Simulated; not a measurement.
# SnS₂: geometry relaxation (part 1 of 2)

SnS₂ (6 atoms in the cell), computed with DFT, PBE, plane waves, PAW, no spin polarisation.

The structure derives from a Materials Project entry. Some settings of this run were made unusual or wrong on purpose.

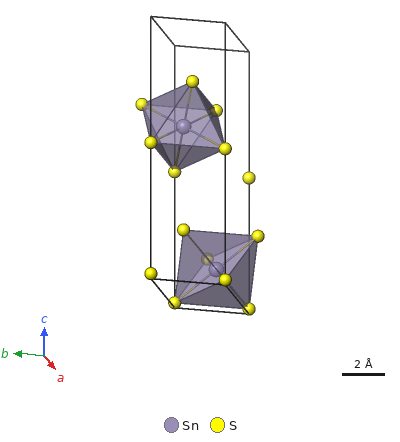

Figure 1. The starting structure (polyhedral view of the cell of the calculation, seen at an oblique angle; polyhedra are completed across the faces of the cell).

### The input
```yaml
crystal:
  lattice:
    - [3.6776329725, 0.0, 0.0]
    - [-1.8388164862, 3.18492358, 0.0]
    - [0.0, 0.0, 13.8775993816]
  atoms:
    - { symbol: Sn, position: [0.3333333333, 0.6666666667, 0.6250000501] }
    - { symbol: Sn, position: [0.6666666667, 0.3333333333, 0.1250000501] }
    - { symbol: S, position: [0.6666666667, 0.3333333333, 0.7307918857] }
    - { symbol: S, position: [0.3333333333, 0.6666666667, 0.2307918857] }
    - { symbol: S, position: [0.0, 0.0, 0.0192100642] }
    - { symbol: S, position: [0.0, 0.0, 0.5192100642] }
basis:
  ecutwfc: 420
kpoints:
  mp_grid: { grid: [12, 12, 2] }
hamiltonian:
  xc: pbe
scf:
  occupations: { method: fixed }
  max_iter: 50
output:
  forces: true
  eigenvalues: true
  stress: true
relax:
  adjacent_minimum: "off"
  f_tol: 0.001
  max_steps: 60
  cell: { stress_tol: 0.01, fix: [volume] }
  max_displacement: 5.0
```

Machine: 2 threads of Intel Xeon (Granite Rapids), 32 GiB of memory available, shared host.

Launched with:
```bash
dft run input.yaml --threads 2 --pin off --max-ram 7168MiB --backend cpu --events-out ev --progress --plain --runs-dir out
```

### Output
```
The last accepted step is kept in [file] (removed where the run ends without a failure and the disk answers)
Engine: dft, x86_64-unknown-linux-gnu
Pseudopotentials: kind: paw
Pseudopotential: Sn, paw, valence charge 14, recommended cutoff 420 eV (normal), Sn.paw
Pseudopotential: S, paw, valence charge 6, recommended cutoff 420 eV (normal), S.paw
Functional definition: PBE
  parameter kappa = 0.804
  parameter beta = 0.06672455060314922
  exchange = pbe_x(kappa = kappa, mu = beta*pi^2/3)
  correlation = pbe_c(beta = beta)
Crystal: 6 atoms, lattice volume = 162.548 Å³
Basis set: ecut = 420 eV, 3191 PW (Γ), exchange–correlation on 50×50×192 points (8 copies of the dense FFT grid, shifted against one another)
Bands: 32, of which v1, the nominal top of the filled ones, is band 26 counted from 1 (25 counted from 0)
Symmetry: 12 space group operations
Space group: P63mc (ITA 186), of the structure as read, at distance tolerance 5.5e-5 Å
k-points: 38 of 288
Non-local potential: Sn, projectors of the file, l = 0: 2, l = 1: 2, l = 2: 2, l = 3: 2
Non-local potential: S, projectors of the file, l = 0: 2, l = 1: 2, l = 2: 2
PAW form: soft (Blöchl's): semilocal exchange-correlation on the pseudo side does not see the compensation charge
PAW one-centre angular grid: Sn, 590 points (default); XC on 64 Gauss nodes
PAW one-centre angular grid: S, 110 points (default); XC on 64 Gauss nodes
Initial density: superposition of atomic densities (neutral atoms: chi_scale 0, normalization atom), corrected by the library's trained network
Initial wavefunctions: pseudopotential atomic-orbital guess
Functional: x = pbe(κ = 0.804, μ = 0.2195149727645171), c = pbe(β = 0.06672455060314922)
SCF iter   1: F=—  HF=-15658.957376 eV  |F-HF|=—  |Δ(HF+E_count)|=         —  Δρ=1.43e-3  dr2=3.81e-3  ethr=1.77e-3  ⟨swp⟩=4.9  Hψ=4570  notcnv=0  defer=152
preconditioner: auto → Resta (q_TF=auto, 2.256 Å⁻¹)  ε∞=2.8  [insulator: Δε(μ)=1.543 eV  Ē_g=15.494 eV  n_scr=38 (ndim 8)  ℏωp=21.0 eV  f_vac=0.178  ε∞_Penn≈2.8]
SCF iter   2: F=—  HF=-15658.956593 eV  |F-HF|=—  |Δ(HF+E_count)|=   7.84e-4  Δρ=7.45e-4  dr2=8.22e-4  ethr=7.32e-6  ⟨swp⟩=2.3  Hψ=2595  notcnv=0  defer=152
SCF iter   3: F=—  HF=-15658.956858 eV  |F-HF|=—  |Δ(HF+E_count)|=   2.66e-4  Δρ=2.77e-4  dr2=1.26e-4  ethr=1.58e-6  ⟨swp⟩=2.0  Hψ=2210  notcnv=0  defer=152
SCF iter   4: F=—  HF=-15658.956884 eV  |F-HF|=—  |Δ(HF+E_count)|=   2.55e-5  Δρ=9.56e-5  dr2=1.92e-5  ethr=2.42e-7  ⟨swp⟩=3.0  Hψ=2134  notcnv=0  defer=151
SCF iter   5: F=—  HF=-15658.956969 eV  |F-HF|=—  |Δ(HF+E_count)|=   8.50e-5  Δρ=3.60e-5  dr2=5.12e-6  ethr=3.69e-8  ⟨swp⟩=2.0  Hψ=2134  notcnv=0  defer=134
SCF iter   6: F=—  HF=-15658.956970 eV  |F-HF|=—  |Δ(HF+E_count)|=   1.15e-6  Δρ=1.34e-5  dr2=4.71e-7  ethr=9.85e-9  ⟨swp⟩=2.0  Hψ=1509  notcnv=0  defer=141
SCF iter   7: F=-15658.956971 eV  HF=-15658.956971 eV  |F-HF|=6.41e-9  |Δ(HF+E_count)|=   6.87e-7  Δρ=4.78e-6  dr2=5.10e-8  ethr=1.92e-10  ⟨swp⟩=12.8  Hψ=6764  notcnv=0
SCF 1 converged in 7 iterations: F = -15658.956971 eV  dr2 = 5.10e-8
  greatest PAW one-centre occupation: 0.993 electrons in one spin orbital (limit 2), on the Sn atom at site 0 (counted from 0), in its partial waves of l = 2
relax step   1: F+E_penalty+E_count = -15658.95697064 eV  Δ(F+E_penalty+E_count) = +0.000e0 eV  max|allowed force component| = 1.956e-1 eV/Å  Δτ_max = 0.0000 Å  P = +1.295 GPa  Ω = 162.548 Å³  fix = [volume]  reactions: volume +1.295 GPa  (7 SCF iters, dr2 threshold 1.00e-7 eV, accepted)
Basis set: ecut = 420 eV, 3179 PW (Γ), exchange–correlation on 50×50×192 points (8 copies of the dense FFT grid, shifted against one another)
Initial density: handed on by an earlier stage of this run
Initial wavefunctions: those handed on with the density
iter 1 solved again at ethr=7.47e-6 eV; its pass at ethr=3.10e-3 eV (dr2=3.88e-3 eV) is discarded
SCF iter   1: F=—  HF=-15658.962999 eV  |F-HF|=—  |Δ(HF+E_count)|=         —  Δρ=1.77e-3  dr2=4.07e-3  ethr=7.47e-6  ⟨swp⟩=2.0  Hψ=5900  notcnv=0  defer=152
preconditioner: auto → Resta (q_TF=auto, 2.256 Å⁻¹)  ε∞=2.9  [insulator: Δε(μ)=1.426 eV  Ē_g=15.376 eV  n_scr=38 (ndim 8)  ℏωp=21.0 eV  f_vac=0.160  ε∞_Penn≈2.9]
SCF iter   2: F=—  HF=-15658.962178 eV  |F-HF|=—  |Δ(HF+E_count)|=   8.21e-4  Δρ=9.39e-4  dr2=1.12e-3  ethr=7.47e-6  ⟨swp⟩=2.8  Hψ=1778  notcnv=0  defer=152
SCF iter   3: F=—  HF=-15658.962008 eV  |F-HF|=—  |Δ(HF+E_count)|=   1.70e-4  Δρ=1.26e-4  dr2=5.54e-5  ethr=2.15e-6  ⟨swp⟩=2.0  Hψ=1829  notcnv=0  defer=152
SCF iter   4: F=—  HF=-15658.961818 eV  |F-HF|=—  |Δ(HF+E_count)|=   1.90e-4  Δρ=5.20e-5  dr2=5.95e-6  ethr=1.06e-7  ⟨swp⟩=2.0  Hψ=1570  notcnv=0  defer=118
SCF iter   5: F=-15658.961821 eV  HF=-15658.961821 eV  |F-HF|=1.84e-7  |Δ(HF+E_count)|=   3.10e-6  Δρ=1.18e-5  dr2=5.06e-7  ethr=1.15e-9  ⟨swp⟩=11.8  Hψ=7806  notcnv=0
SCF 2 converged in 5 iterations: F = -15658.961821 eV  dr2 = 5.06e-7
  greatest PAW one-centre occupation: 0.993 electrons in one spin orbital (limit 2), on the Sn atom at site 1 (counted from 0), in its partial waves of l = 2
relax step   2: F+E_penalty+E_count = -15658.96182103 eV  Δ(F+E_penalty+E_count) = -4.850e-3 eV  max|allowed force component| = 1.871e-1 eV/Å  Δτ_max = 0.0433 Å  P = -0.397 GPa  Ω = 162.548 Å³  energy of the carried Pulay correction = -6.001e-18 eV  fix = [volume]  reactions: volume -0.397 GPa  (5 SCF iters, dr2 threshold 6.00e-7 eV, accepted)
Basis set: ecut = 420 eV, 3165 PW (Γ), exchange–correlation on 50×50×192 points (8 copies of the dense FFT grid, shifted against one another)
iter 1 solved again at ethr=2.65e-6 eV; its pass at ethr=3.10e-3 eV (dr2=1.38e-3 eV) is discarded
SCF iter   1: F=—  HF=-15658.970153 eV  |F-HF|=—  |Δ(HF+E_count)|=         —  Δρ=8.99e-4  dr2=1.52e-3  ethr=2.65e-6  ⟨swp⟩=3.0  Hψ=5427  notcnv=0  defer=152
preconditioner: auto → Resta (q_TF=auto, 2.256 Å⁻¹)  ε∞=2.9  [insulator: Δε(μ)=1.490 eV  Ē_g=15.410 eV  n_scr=38 (ndim 8)  ℏωp=21.0 eV  f_vac=0.164  ε∞_Penn≈2.9]
SCF iter   2: F=—  HF=-15658.969763 eV  |F-HF|=—  |Δ(HF+E_count)|=   3.90e-4  Δρ=4.62e-4  dr2=3.94e-4  ethr=2.65e-6  ⟨swp⟩=2.3  Hψ=1697  notcnv=0  defer=152
SCF iter   3: F=—  HF=-15658.969514 eV  |F-HF|=—  |Δ(HF+E_count)|=   2.49e-4  Δρ=8.45e-5  dr2=2.89e-5  ethr=7.57e-7  ⟨swp⟩=2.6  Hψ=1674  notcnv=0  defer=139
SCF iter   4: F=—  HF=-15658.969510 eV  |F-HF|=—  |Δ(HF+E_count)|=   4.21e-6  Δρ=3.44e-5  dr2=2.07e-6  ethr=5.56e-8  ⟨swp⟩=2.0  Hψ=1564  notcnv=0  defer=139
SCF iter   5: F=-15658.969511 eV  HF=-15658.969511 eV  |F-HF|=6.04e-8  |Δ(HF+E_count)|=   9.81e-7  Δρ=5.83e-6  dr2=6.40e-8  ethr=1.15e-9  ⟨swp⟩=12.4  Hψ=7415  notcnv=0
SCF 3 converged in 5 iterations: F = -15658.969511 eV  dr2 = 6.40e-8
relax step   3: F+E_penalty+E_count = -15658.96951060 eV  Δ(F+E_penalty+E_count) = -7.690e-3 eV  max|allowed force component| = 5.633e-3 eV/Å  Δτ_max = 0.0134 Å  P = +0.032 GPa  Ω = 162.548 Å³  energy of the carried Pulay correction = +3.600e-17 eV  fix = [volume]  reactions: volume +0.032 GPa  (5 SCF iters, dr2 threshold 6.00e-7 eV, accepted)
iter 1 solved again at ethr=1.83e-9 eV; its pass at ethr=3.10e-3 eV (dr2=9.49e-7 eV) is discarded
SCF iter   1: F=—  HF=-15658.969650 eV  |F-HF|=—  |Δ(HF+E_count)|=         —  Δρ=2.57e-5  dr2=9.36e-7  ethr=1.83e-9  ⟨swp⟩=2.4  Hψ=5039  notcnv=0  defer=71
preconditioner: auto → Resta (q_TF=auto, 2.256 Å⁻¹)  ε∞=2.9  [insulator: Δε(μ)=1.492 eV  Ē_g=15.413 eV  n_scr=38 (ndim 8)  ℏωp=21.0 eV  f_vac=0.164  ε∞_Penn≈2.9]
SCF iter   2: F=—  HF=-15658.969518 eV  |F-HF|=—  |Δ(HF+E_count)|=   1.32e-4  Δρ=1.39e-5  dr2=2.94e-7  ethr=1.80e-9  ⟨swp⟩=2.2  Hψ=1740  notcnv=0  defer=71
SCF iter   3: F=—  HF=-15658.969518 eV  |F-HF|=—  |Δ(HF+E_count)|=   2.18e-8  Δρ=2.59e-6  dr2=2.66e-8  ethr=5.66e-10  ⟨swp⟩=2.0  Hψ=1688  notcnv=0  defer=71
SCF iter   4: F=—  HF=-15658.969518 eV  |F-HF|=—  |Δ(HF+E_count)|=   4.07e-9  Δρ=1.16e-6  dr2=3.49e-9  ethr=5.11e-11  ⟨swp⟩=2.0  Hψ=1544  notcnv=0  defer=71
SCF iter   5: F=-15658.969518 eV  HF=-15658.969518 eV  |F-HF|=6.57e-10  |Δ(HF+E_count)|=   3.07e-9  Δρ=5.35e-7  dr2=1.14e-9  ethr=3.81e-12  ⟨swp⟩=8.7  Hψ=6242  notcnv=0
SCF 4 converged in 5 iterations: F = -15658.969518 eV  dr2 = 1.14e-9
relax step   4: F+E_penalty+E_count = -15658.96951762 eV  Δ(F+E_penalty+E_count) = -7.011e-6 eV  max|allowed force component| = 1.853e-4 eV/Å  Δτ_max = 0.0006 Å  P = +0.057 GPa  Ω = 162.548 Å³  energy of the carried Pulay correction = +3.600e-17 eV  fix = [volume]  reactions: volume +0.057 GPa  (5 SCF iters, dr2 threshold 1.98e-9 eV, accepted)
Initial wavefunctions: pseudopotential atomic-orbital guess (no wavefunctions were taken with the density)
iter 1 solved again at ethr=3.02e-7 eV; its pass at ethr=3.10e-3 eV (dr2=1.57e-4 eV) is discarded
SCF iter   1: F=—  HF=-15658.969692 eV  |F-HF|=—  |Δ(HF+E_count)|=         —  Δρ=1.12e-5  dr2=2.92e-8  ethr=3.02e-7  ⟨swp⟩=3.8  Hψ=8223  notcnv=0  defer=152
eigensolver tolerance schedule: the retry pair's looser diagonalisation over-reported the residual by 5376.28 of it (diagonalisation noise at 1.10 of the residual, at the tolerance the schedule requests for it); recorded, not acted on — ethr = c·dr2/N_el stays at c = 1.0e-1
preconditioner: auto → Resta (q_TF=auto, 2.256 Å⁻¹)  ε∞=2.9  [insulator: Δε(μ)=1.492 eV  Ē_g=15.416 eV  n_scr=38 (ndim 8)  ℏωp=21.0 eV  f_vac=0.164  ε∞_Penn≈2.9]
SCF iter   2: F=—  HF=-15658.969564 eV  |F-HF|=—  |Δ(HF+E_count)|=   1.28e-4  Δρ=5.87e-6  dr2=7.95e-9  ethr=5.61e-11  ⟨swp⟩=3.0  Hψ=2685  notcnv=0  defer=152
SCF iter   3: F=—  HF=-15658.969565 eV  |F-HF|=—  |Δ(HF+E_count)|=   8.79e-8  Δρ=1.50e-6  dr2=1.56e-9  ethr=1.53e-11  ⟨swp⟩=2.4  Hψ=1998  notcnv=0  defer=152
SCF iter   4: F=—  HF=-15658.969565 eV  |F-HF|=—  |Δ(HF+E_count)|=   4.65e-9  Δρ=2.21e-7  dr2=7.86e-11  ethr=2.99e-12  ⟨swp⟩=2.1  Hψ=1625  notcnv=0  defer=152
SCF iter   5: F=—  HF=-15658.969565 eV  |F-HF|=—  |Δ(HF+E_count)|=  3.64e-12  Δρ=1.06e-7  dr2=1.77e-11  ethr=1.00e-12  ⟨swp⟩=1.0  Hψ=1145  notcnv=0  defer=152
SCF iter   6: F=-15658.969565 eV  HF=-15658.969565 eV  |F-HF|=1.82e-12  |Δ(HF+E_count)|=  1.27e-11  Δρ=3.21e-8  dr2=1.57e-12  ethr=1.00e-12  ⟨swp⟩=12.4  Hψ=7653  notcnv=0
SCF 5 converged in 6 iterations: F = -15658.969565 eV  dr2 = 1.57e-12
relax step   5: F+E_penalty+E_count = -15658.96956457 eV  Δ(F+E_penalty+E_count) = -4.695e-5 eV  max|allowed force component| = 2.248e-4 eV/Å  Δτ_max = 0.0000 Å  P = +0.055 GPa  Ω = 162.548 Å³  fix = [volume]  reactions: volume +0.055 GPa  stress off target by 1.46e-3 GPa on what of the cell is left free  SCF on the basis re-selected at this cell (its energy is not comparable with the rows above)  (6 SCF iters)
```

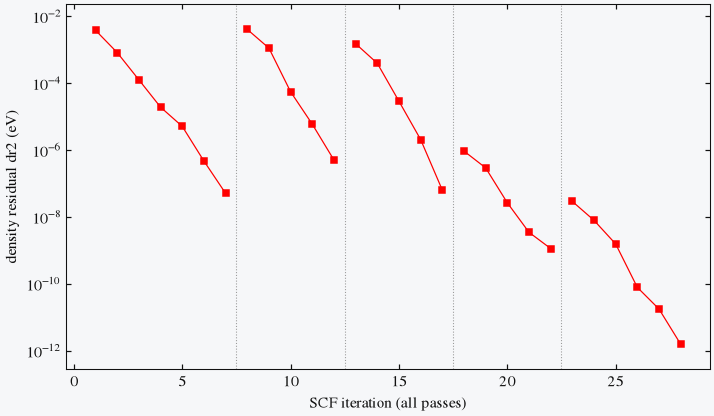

Figure 2. Convergence of the self-consistent field: density residual dr2 against the SCF iteration. The dotted lines part the SCF passes of the relaxation: geometry steps, rejected trials and re-solves on a re-selected basis. The 5 passes take 5 to 7 iterations each, 28 in all.

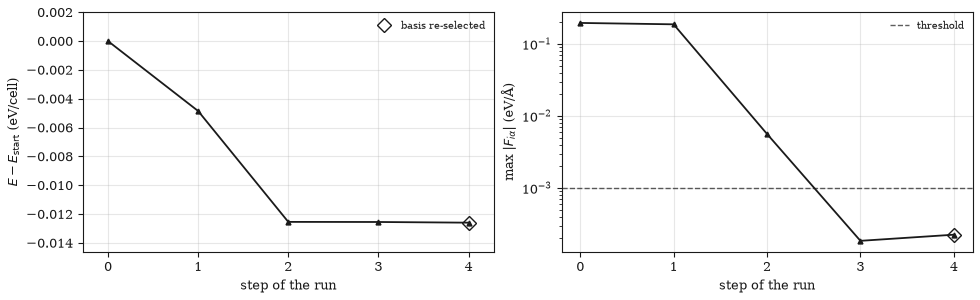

Figure 3. Progress of the relaxation, step by step (the first geometry is step 0 here and step 1 in the log).

Run times: of two timed runs behind this, the shorter needed 20 s of wall time and the longer 2.4 min, on 2 threads of Intel Xeon 6975P-C (Granite Rapids). Of these: PBE phonon run, 2.4 min. The machines were shared, so the times are rough. The program was a development build.
